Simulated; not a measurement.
La2W3O12, 68 atoms, a = 7.89 Å, b = 11.76 Å, c = 11.67 Å, α = 90.00°, β = 109.62°, γ = 90.00°.

Space group C2/c; a structure from a database of computed crystals, not necessarily the ambient phase.

These are results of DFT PBEsol, scalar-relativistic, plane waves, PAW, not measurements.

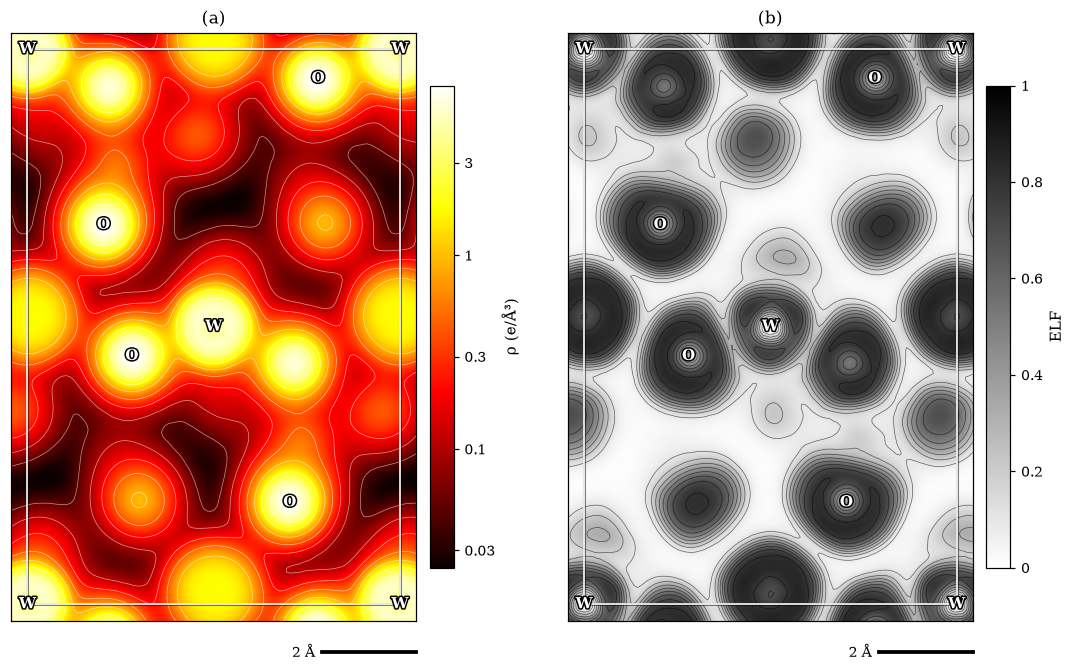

La2W3O12. (a) valence electron density; (b) electron localisation function on the (001) plane of the conventional cell.

The density is the valence pseudo-density of a PAW calculation; it isn't the true density close to the nuclei.

### What does the map show?

The section cuts through W and O sites. Atoms just off the plane (La, 0.5 Å away and O, 0.3 Å away) can leave unmarked features too. Between the atoms the lowest density in this plane is 0.02 e/Å³. The features right at W lie inside the PAW spheres, where the map follows smoothed inner orbitals and isn't to be read closely.

Run time: the PBEsol single point behind this (34 atoms in its input) took 2.7 min on 8 threads of Intel Xeon at 2.5 GHz (Skylake/Cascade Lake), with a peak memory of 6.6 GiB. The host was shared with other jobs. The program was a development build.
